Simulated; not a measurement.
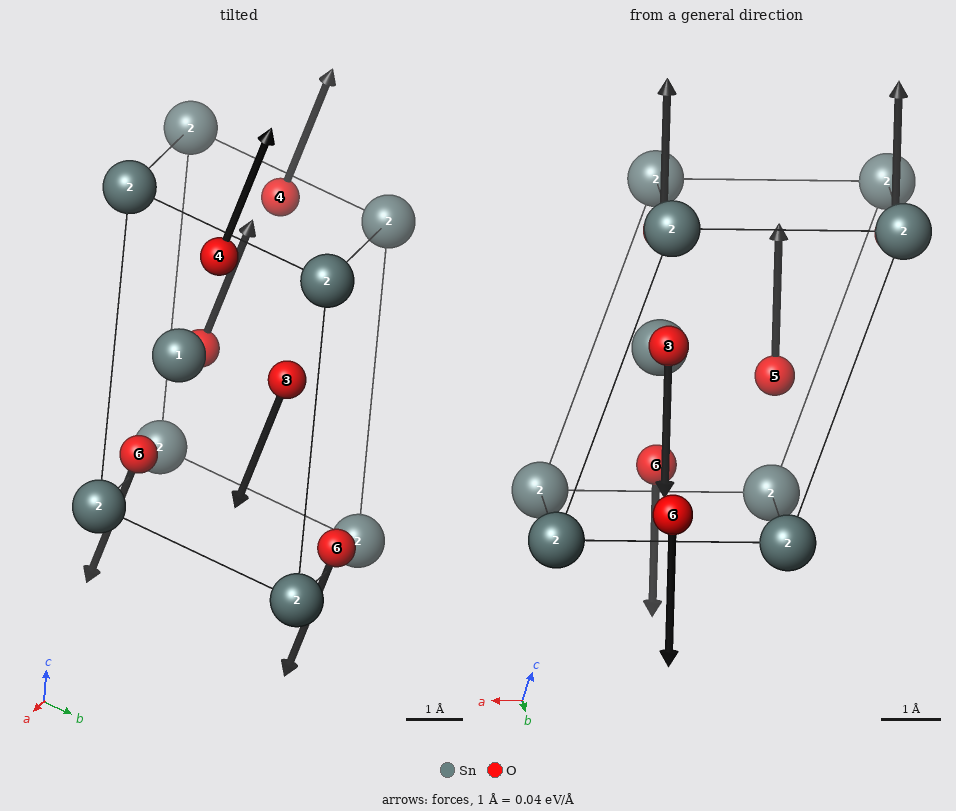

Figure: spheres-only view slightly off an axis and from a general direction. The frame is the cell (the run's own, in a reduced setting); atoms at its boundary are shown with their periodic copies. The arrows are the computed forces on the atoms.

System: SnO2. Level of theory and settings: unnamed code, DFT r2SCAN, scalar-relativistic, plane waves, PAW, plane waves to 500 eV, k-points about 0.22 Å⁻¹ apart, Gaussian smearing of 0.05 eV, no spin polarisation.

Q: Do the forces show a relaxed structure?

A: No. The atoms still feel forces of up to about 0.095 eV/Å, above a usual threshold of 0.01 to 0.03 eV/Å.

Q: On which atom is the force largest?

A: All O atoms, about 0.095 eV/Å.

Origin of the cell: a structure listed in the Materials Project. The cell was then strained or its atoms displaced on purpose. An electronic-structure calculation with the program was run on it.

Timing: the r2SCAN single point behind this (6 atoms in its input) took 25 s of wall time on one thread of Intel Xeon at 2.7 GHz, with a peak memory of 0.71 GiB. The host was shared, so the time is rough. The program was a development build.
